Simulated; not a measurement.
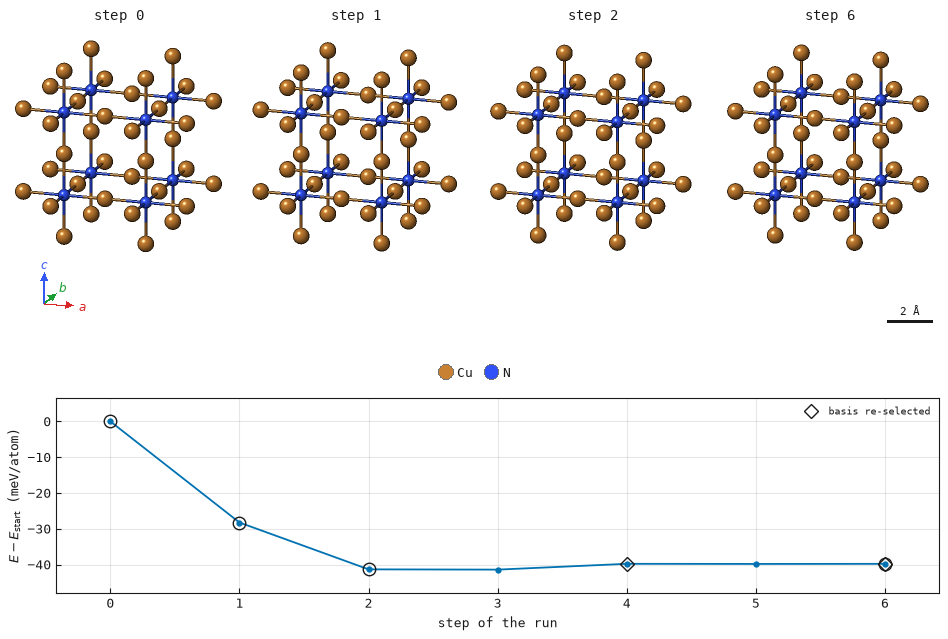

Frames of a relaxation of crystalline Cu$_{3}$N (built on the measured structure type), marked on the history of the run. The picture is a ball-and-stick view of the cell of the calculation, seen slightly off an axis.

Level of theory: DFT, LDA, plane waves, PAW.

Input
```yaml
crystal:
  lattice:
    - [3.8288425827, 0.0, 0.0]
    - [0.0, 3.8288425827, 0.0]
    - [0.0, 0.0, 3.8288425827]
  atoms:
    - { symbol: Cu, position: [0.5, 0.0, 0.0] }
    - { symbol: Cu, position: [0.0, 0.5, 0.0] }
    - { symbol: Cu, position: [0.0, 0.0, 0.5] }
    - { symbol: "N", position: [0.0, 0.0, 0.0] }
kpoints:
  mp_grid: { grid: [6, 6, 6] }
hamiltonian:
  xc: lda
scf:
  occupations: { method: fermi_dirac, width: 0.02 }
relax:
  f_tol: 0.005
  cell: {}
```

Run as
```bash
dft run input.yaml --threads 4 --pin off --max-ram 7372MiB --backend cpu --events-out ev --progress --plain --runs-dir out
```

Q: Describe the path.

A: Over 4 accepted moves (6 points after the start) the energy falls by 39.8 meV per atom. All forces vanish by symmetry, so only the cell relaxes. Pressure: −10.33 GPa at the start and 0.00 GPa at the end. At 2 points the geometry stayed and the basis and grid were re-selected for the new cell (energy shift of 1.6 meV per atom at most each time). No atom moves by more than 0.005 Å relative to the cell. The drawn cell changes as follows: a = b = c 3.829 → 3.721 Å (−2.8 %); the volume changes by −8.2 %. Some distances before and after: Cu1–Cu2 2.707 → 2.631 Å, Cu1–N4 1.914 → 1.861 Å. The space group stays Pm-3m (No. 221). Cost: 6.7 s on 4 threads of Intel(R) Xeon(R) Platinum 8259CL CPU @ 2.50GHz (Skylake/Cascade Lake), with other jobs on the host, peak memory 0.4 GiB. Energy changes below include the shifts from bases selected anew. From step 0 to 1: volume −3.8 %, energy −28.2 meV per atom. From step 1 to 2: volume −5.1 %, energy −13.1 meV per atom. From step 2 to 6: volume +0.5 %, energy +1.5 meV per atom.

```
step  E − E(0), meV/atom  pressure, GPa  volume, Å³/atom                      note
   0                0.00         -10.33           14.033                          
   1              -28.24          -6.08           13.505                          
   2              -41.33           0.94           12.816                          
   3              -41.40          -0.01           12.899                          
   4              -39.78          -0.16           12.899  same geometry, new basis
   5              -39.81           0.00           12.885                          
   6              -39.79           0.00           12.885  same geometry, new basis
```
